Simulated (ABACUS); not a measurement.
# Electronic-structure run of SiC

The run: band-structure run of SiC (F-43m, 2 atoms in the cell). Method and program: Kohn-Sham DFT of a periodic cell, BLYP, SPMS ONCV 1.0 PBE, no spin polarisation (ABACUS 3.10.1).

The structure derives from an entry of the Crystallography Open Database. It belongs to a series of runs on one base structure; here: bands on the converged density.

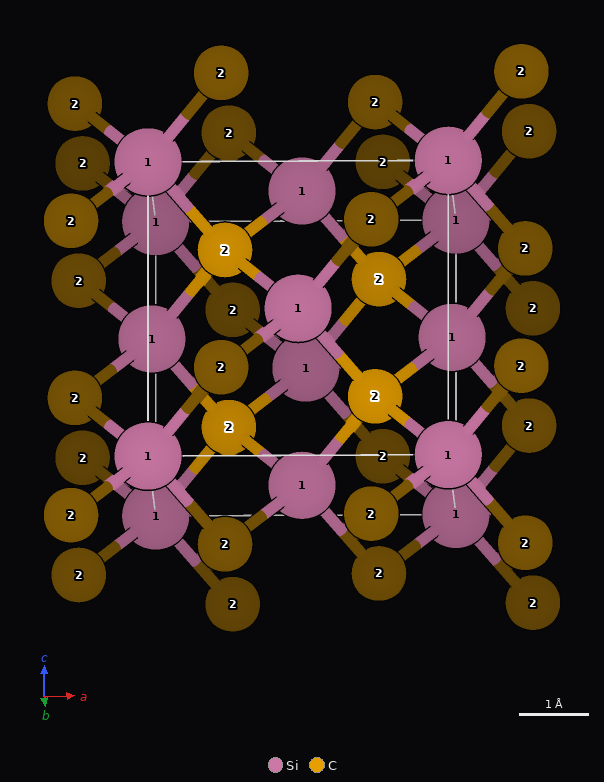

Figure 1. The structure as given in the input (ball-and-stick view of the cell 4 times as large as that of the calculation, set on its symmetry axes, seen at an oblique angle; neighbours outside the cell are drawn fainter; atoms are numbered from 1 in the order of the input). Near neighbours in the crystal (not all of them lie inside the picture): Si has 4 C at 1.89 Å; C has 4 Si at 1.89 Å.

Key numbers:

```csv
quantity,value
outcome,converged
space group (tolerance 0.01 Å),F-43m (216)
electrons treated,8
Fermi energy of the self-consistent step,10.910 eV
gap on the band path,1.70 eV
hardware,"4 threads of Intel Xeon (Sapphire Rapids), 16 GiB of memory available, shared host"
wall time,0.81 s (CPU time 2.5 s)
peak memory,0.36 GiB
```

Remarks:

Points of doubt noted for this run: home made orbitals.

The input:
```
INPUT_PARAMETERS
suffix              SiC
calculation         nscf
basis_type          lcao
pseudo_dir          ./
orbital_dir         ./
symmetry            -1
dft_functional      GGA_X_B88+GGA_C_LYP
ecutwfc             100.0
pseudo_rcut         10
nspin               1
nbands              14
ks_solver           scalapack_gvx
smearing_method     fd
smearing_sigma      0.00367493
scf_thr             1e-07
scf_nmax            100
mixing_type         broyden
mixing_beta         0.7
init_chg            file
out_band            1
```

File STRU:
```
ATOMIC_SPECIES
Si 28.0850 14_Si_4_1.9_1.9_pbe_n_v1.0.upf
C 12.0110 06_C_4_1.2_1.2_pbe_n_v1.0.upf

NUMERICAL_ORBITAL
Si_confined-atom_7au_2s2p1d.orb
C_confined-atom_6au_2s2p1d.orb

LATTICE_CONSTANT
1.8897261246

LATTICE_VECTORS
0.0000000000 2.1790000000 2.1790000000
2.1790000000 0.0000000000 2.1790000000
2.1790000000 2.1790000000 0.0000000000

ATOMIC_POSITIONS
Direct

Si
0.0
1
0.0000000000 0.0000000000 0.0000000000 1 1 1

C
0.0
1
0.2500000000 0.2500000000 0.2500000000 1 1 1
```

File KPT:
```
K_POINTS
12
Line
0.00000000 0.00000000 0.00000000 10 // G
0.50000000 0.00000000 0.50000000 10 // X
0.50000000 0.25000000 0.75000000 10 // W
0.37500000 0.37500000 0.75000000 10 // K
0.00000000 0.00000000 0.00000000 10 // G
0.50000000 0.50000000 0.50000000 10 // L
0.62500000 0.25000000 0.62500000 10 // U
0.50000000 0.25000000 0.75000000 10 // W
0.50000000 0.50000000 0.50000000 10 // L
0.37500000 0.37500000 0.75000000 1 // K
0.62500000 0.25000000 0.62500000 10 // U
0.50000000 0.00000000 0.50000000 1 // X
```

Launch command:
```bash
OMP_NUM_THREADS=1 mpirun -np 4 abacus > log
```

What the program printed:
```
ABACUS v3.10.1

               Atomic-orbital Based Ab-initio Computation at UStc

 ------------------------------------------------------------------------------------

 READING GENERAL INFORMATION
                           global_out_dir = OUT.SiC/
                           global_in_card = INPUT
                               pseudo_dir = ./
                              orbital_dir = ./
                                    DSIZE = 4
                                    GSIZE = 1

 READING UNITCELL INFORMATION
                                    ntype = 2
                  lattice constant (Bohr) = 1.88973
              lattice constant (Angstrom) = 1

 READING ATOM TYPE 1
                               atom label = Si
                      L=0, number of zeta = 2
                      L=1, number of zeta = 2
                      L=2, number of zeta = 1
             number of atom for this type = 1

 READING ATOM TYPE 2
                               atom label = C
                      L=0, number of zeta = 2
                      L=1, number of zeta = 2
                      L=2, number of zeta = 1
             number of atom for this type = 1

                        TOTAL ATOM NUMBER = 2
DIRECT COORDINATES
    atom                   x                   y                   z     mag                  vx                  vy                  vz
taud_Si1            0.0000000000        0.0000000000        0.0000000000  0.0000        0.0000000000        0.0000000000        0.0000000000
taud_C1            0.2500000000        0.2500000000        0.2500000000  0.0000        0.0000000000        0.0000000000        0.0000000000

                          Volume (Bohr^3) = 139.636
                             Volume (A^3) = 20.6919

 Lattice vectors: (Cartesian coordinate: in unit of a_0)
                   +0              +2.179              +2.179
               +2.179                  +0              +2.179
               +2.179              +2.179                  +0
 Reciprocal vectors: (Cartesian coordinate: in unit of 2 pi/a_0)
            -0.229463           +0.229463           +0.229463
            +0.229463           -0.229463           +0.229463
            +0.229463           +0.229463           -0.229463
 The esolver type has been set to : ksdft_lcao

                PAO radial cut off (Bohr) = 10

 Read in pseudopotential file is 14_Si_4_1.9_1.9_pbe_n_v1.0.upf
                     pseudopotential type = NC
          exchange-correlation functional = PBE
                 nonlocal core correction = 1
                        valence electrons = 4
                                     lmax = 2
                           number of zeta = 2
                     number of projectors = 6
                           L of projector = 0
                           L of projector = 0
                           L of projector = 1
                           L of projector = 1
                           L of projector = 2
                           L of projector = 2
 XC functional updated to : GGA_X_B88+GGA_C_LYP
          exchange-correlation functional = GGA_X_B88+GGA_C_LYP
                PAO radial cut off (Bohr) = 10

 Read in pseudopotential file is 06_C_4_1.2_1.2_pbe_n_v1.0.upf
                     pseudopotential type = NC
          exchange-correlation functional = PBE
                 nonlocal core correction = 1
                        valence electrons = 4
                                     lmax = 1
                           number of zeta = 2
                     number of projectors = 4
                           L of projector = 0
                           L of projector = 0
                           L of projector = 1
                           L of projector = 1
 XC functional updated to : GGA_X_B88+GGA_C_LYP
          exchange-correlation functional = GGA_X_B88+GGA_C_LYP
     initial pseudo atomic orbital number = 8

 SETUP THE ELECTRONS NUMBER
            electron number of element Si = 4
      total electron number of element Si = 4
             electron number of element C = 4
       total electron number of element C = 4
            AUTOSET number of electrons:  = 8
                           occupied bands = 4
                                   NLOCAL = 26
                                   NBANDS = 14
                                   NBANDS = 14
                                   NLOCAL = 26

 SETUP THE PLANE WAVE BASIS
 energy cutoff for charge/potential (unit:Ry) = 400
            fft grid for charge/potential = [ 40, 40, 40 ]
                        fft grid division = [ 5, 5, 5 ]
        big fft grid for charge/potential = [ 8, 8, 8 ]
                                     nbxx = 128
                                     nrxx = 16000

 SETUP PLANE WAVES FOR CHARGE/POTENTIAL
                    number of plane waves = 18883
                         number of sticks = 931

 PARALLEL PW FOR CHARGE/POTENTIAL
     PROC   COLUMNS(POT)             PW
        1            233           4721
        2            232           4721
        3            233           4721
        4            233           4720
 --------------- sum -------------------
        4            931          18883
                            number of |g| = 230
                                  max |g| = 36.0149
                                  min |g| = 0.15796

----------- Double Check Mixing Parameters Begin ------------
mixing_type: broyden
mixing_beta: 0.7
mixing_gg0: 1
mixing_gg0_min: 0.1
mixing_ndim: 8
----------- Double Check Mixing Parameters End ------------

 SETUP K-POINTS
                                    nspin = 1
                                   nkstot = 102
K-POINTS DIRECT COORDINATES
 KPOINTS    DIRECT_X    DIRECT_Y    DIRECT_Z  WEIGHT
       1  0.00000000  0.00000000  0.00000000  1.0000
       2  0.05000000  0.00000000  0.05000000  1.0000
       3  0.10000000  0.00000000  0.10000000  1.0000
       4  0.15000000  0.00000000  0.15000000  1.0000
       5  0.20000000  0.00000000  0.20000000  1.0000
       6  0.25000000  0.00000000  0.25000000  1.0000
       7  0.30000000  0.00000000  0.30000000  1.0000
       8  0.35000000  0.00000000  0.35000000  1.0000
       9  0.40000000  0.00000000  0.40000000  1.0000
      10  0.45000000  0.00000000  0.45000000  1.0000
      11  0.50000000  0.00000000  0.50000000  1.0000
      12  0.50000000  0.02500000  0.52500000  1.0000
      13  0.50000000  0.05000000  0.55000000  1.0000
      14  0.50000000  0.07500000  0.57500000  1.0000
      15  0.50000000  0.10000000  0.60000000  1.0000
      16  0.50000000  0.12500000  0.62500000  1.0000
      17  0.50000000  0.15000000  0.65000000  1.0000
      18  0.50000000  0.17500000  0.67500000  1.0000
      19  0.50000000  0.20000000  0.70000000  1.0000
      20  0.50000000  0.22500000  0.72500000  1.0000
      21  0.50000000  0.25000000  0.75000000  1.0000
      22  0.48750000  0.26250000  0.75000000  1.0000
      23  0.47500000  0.27500000  0.75000000  1.0000
      24  0.46250000  0.28750000  0.75000000  1.0000
      25  0.45000000  0.30000000  0.75000000  1.0000
      26  0.43750000  0.31250000  0.75000000  1.0000
      27  0.42500000  0.32500000  0.75000000  1.0000
      28  0.41250000  0.33750000  0.75000000  1.0000
      29  0.40000000  0.35000000  0.75000000  1.0000
      30  0.38750000  0.36250000  0.75000000  1.0000
[... 72 further k points ...]

           k-point number in this process = 102
       minimum distributed K point number = 102

[... K-POINTS CARTESIAN COORDINATES: 102 rows ...]

[... K-POINTS DIRECT COORDINATES: 102 rows ...]

 SETUP PLANE WAVES FOR WAVE FUNCTIONS
     energy cutoff for wavefunc (unit:Ry) = 100
              fft grid for wave functions = [ 40, 40, 40 ]
                    number of plane waves = 2975
                         number of sticks = 271

 PARALLEL PW FOR WAVE FUNCTIONS
     PROC   COLUMNS(POT)             PW
        1             67            744
        2             67            744
        3             69            744
        4             68            743
 --------------- sum -------------------
        4            271           2975

 SET NONLOCAL PSEUDOPOTENTIAL PROJECTORS
 SET NONLOCAL PSEUDOPOTENTIAL PROJECTORS
 max number of nonlocal projetors among all species is 6

 -------------------------------------------
 NONSELF-CONSISTENT
 -------------------------------------------

 SETUP SEARCHING RADIUS FOR PROGRAM TO SEARCH ADJACENT ATOMS
                  longest orb rcut (Bohr) = 7
   longest nonlocal projector rcut (Bohr) = 1.94
                     search radius (Bohr) = 17.9
              searching radius is (Bohr)) = 17.9
         searching radius unit is (Bohr)) = 1.89
                         PeriodicBoundary = 1
                        Radius(unit:lat0) = 9.46
                                   glayer = [ 5, 5, 5 ]
                             glayer_minus = [ 4, 4, 4 ]

Find the coordinate range of the input atom(unit:lat0).
                                  min_tau = [ -17.4, -17.4, -17.4 ]
                                  max_tau = [ 18.5, 18.5, 18.5 ]
                                BoxNumber = [ 9, 9, 9 ]

 SETUP EXTENDED REAL SPACE GRID FOR GRID INTEGRATION
                          real space grid = [ 40, 40, 40 ]
                 big cell numbers in grid = [ 8, 8, 8 ]
             meshcell numbers in big cell = [ 5, 5, 5 ]
                        extended fft grid = [ 12, 12, 12 ]
                dimension of extened grid = [ 33, 33, 33 ]
                            UnitCellTotal = 125
              Atom number in sub-FFT-grid = 2
    Local orbitals number in sub-FFT-grid = 26
                                ParaV.nnr = 13729
                                 init_chg = file
 try to read charge from file
 Read in the charge density: OUT.SiC//SiC-CHARGE-DENSITY.restart

 LCAO ALGORITHM --------------- ION=   1  ELEC=   1--------------------------------
[... levels at 102 k points of this process ...]

 Density error is 0.00000000000
----------------------------------------------------------
     Energy           Rydberg                 eV
----------------------------------------------------------
 E_KohnSham     -20.3638581237       -277.0645037464
 E_KS(sigma->0) -20.3638581235       -277.0645037427
 E_Harris       -20.3638581237       -277.0645037464
 E_band         2.4026041571         32.6891065747
 E_one_elec     5.5731804257         75.8270097720
 E_Hartree      2.3863407851         32.4678320476
 E_xc           -7.3921575645        -100.5754633916
 E_Ewald        -20.9312217695       -284.7838821670
 E_entropy(-TS) -0.0000000005        -0.0000000074
 E_descf        0.0000000000         0.0000000000
 E_exx          0.0000000000         0.0000000000
 E_Fermi        0.7988142056         10.8684248391
----------------------------------------------------------

 charge density convergence is achieved
 final etot is -277.06450375 eV
 EFERMI = 10.868424839 eV

 STATE ENERGY(eV) AND OCCUPATIONS    NSPIN == 1
 1/102 kpoint (Cartesian) = 0.0000 0.0000 0.0000 (600 pws)
       1       -5.24840      0.0196078
       2        9.98746      0.0196078
       3        9.98746      0.0196078
       4        9.98746      0.0196078
       5        17.2914    3.18764e-58
       6        17.3988    3.71625e-59
       7        17.3988    3.71625e-59
       8        17.3988    3.71625e-59
       9        24.7399        0.00000
      10        24.7399        0.00000
      11        27.7559        0.00000
      12        29.7121        0.00000
      13        29.7121        0.00000
      14        29.7121        0.00000

 2/102 kpoint (Cartesian) = 0.0000 0.022946 0.0000 (597 pws)
       1       -5.18863      0.0196078
       2        9.79262      0.0196078
       3        9.85981      0.0196078
       4        9.85981      0.0196078
       5        17.2155    1.45272e-57
       6        17.4825    6.96915e-60
       7        17.5893    8.23600e-61
       8        17.5893    8.23600e-61
       9        24.0671        0.00000
      10        24.8131        0.00000
      11        27.9838        0.00000
      12        29.8069        0.00000
      13        29.8069        0.00000
      14        30.4507        0.00000

 3/102 kpoint (Cartesian) = 0.0000 0.045893 0.0000 (598 pws)
       1       -5.00705      0.0196078
       2        9.26857      0.0196078
       3        9.51969      0.0196078
       4        9.51969      0.0196078
       5        16.7337    2.22651e-53
       6        17.9194    1.11906e-63
       7        18.1143    2.26796e-65
       8        18.1143    2.26796e-65
       9        22.7363        0.00000
      10        25.0322        0.00000
      11        28.6653        0.00000
      12        30.1052        0.00000
      13        30.1052        0.00000
      14        31.9524        0.00000

 4/102 kpoint (Cartesian) = 0.0000 0.068839 0.0000 (598 pws)
       1       -4.69987      0.0196078
       2        8.52841      0.0196078
       3        9.05785      0.0196078
       4        9.05785      0.0196078
       5        16.0404    2.34119e-47
       6        18.2158    2.97527e-66
       7        18.8736    5.75437e-72
       8        18.8736    5.75437e-72
       9        21.6371        0.00000
      10        25.3956        0.00000
      11        29.6861        0.00000
      12        30.6314        0.00000
      13        30.6314        0.00000
      14        33.4410        0.00000

 5/102 kpoint (Cartesian) = 0.0000 0.091785 0.0000 (594 pws)
       1       -4.26642      0.0196078
       2        7.65495      0.0196078
       3        8.55778      0.0196078
       4        8.55778      0.0196078
       5        15.2218    3.01666e-40
       6        17.7507    3.26552e-62
       7        19.7704    9.34362e-80
       8        19.7704    9.34362e-80
       9        21.5331        0.00000
      10        25.9002        0.00000
      11        30.8744        0.00000
      12        31.3844        0.00000
      13        31.3844        0.00000
      14        34.5904        0.00000

 6/102 kpoint (Cartesian) = 0.0000 0.11473 0.0000 (592 pws)
       1       -3.71199      0.0196078
       2        6.69477      0.0196078
       3        8.07709      0.0196078
       4        8.07709      0.0196078
       5        14.3422    1.31766e-32
       6        16.8116    4.68478e-54
       7        20.7304    4.29063e-88
       8        20.7304    4.29063e-88
       9        22.2147        0.00000
      10        26.5405        0.00000
      11        31.9952        0.00000
      12        32.2961        0.00000
      13        32.2961        0.00000
      14        35.5898        0.00000

[... levels at 96 further k points ...]

 --------------------------------------------
 !FINAL_ETOT_IS -277.0645037464143 eV
 --------------------------------------------

 Output bands in file: OUT.SiC/BANDS_1.dat
```

Standard output:
```
ABACUS v3.10.1

               Atomic-orbital Based Ab-initio Computation at UStc

 dft_functional readin is: GGA_X_B88+GGA_C_LYP
 dft_functional in pseudopot file is: PBE
 Please make sure this is what you need
 dft_functional readin is: GGA_X_B88+GGA_C_LYP
 dft_functional in pseudopot file is: PBE
 Please make sure this is what you need
 UNIFORM GRID DIM        : 40 * 40 * 40
 UNIFORM GRID DIM(BIG)   : 8 * 8 * 8
func,idGGA_X_B88 106
func,idGGA_C_LYP 131
 ---------------------------------------------------------
 ---------------------------------------------------------
 SPIN    KPOINTS         PROCESSORS  THREADS     NBASE
 1       102             4           4           26
 ---------------------------------------------------------
 Use Systematically Improvable Atomic bases
 ---------------------------------------------------------
 ELEMENT ORBITALS        NBASE       NATOM       XC
 Si      2s2p1d-7au      13          1
 C       2s2p1d-6au      13          1
 ---------------------------------------------------------
 Initial plane wave basis and FFT box
 ---------------------------------------------------------
 -------------------------------------------
 NONSELF-CONSISTENT :
 -------------------------------------------
 START CHARGE      : file
 ITER       ETOT/eV          EDIFF/eV         DRHO     TIME/s
 GV1     -2.77064504e+02   0.00000000e+00   0.0000e+00   0.37
```
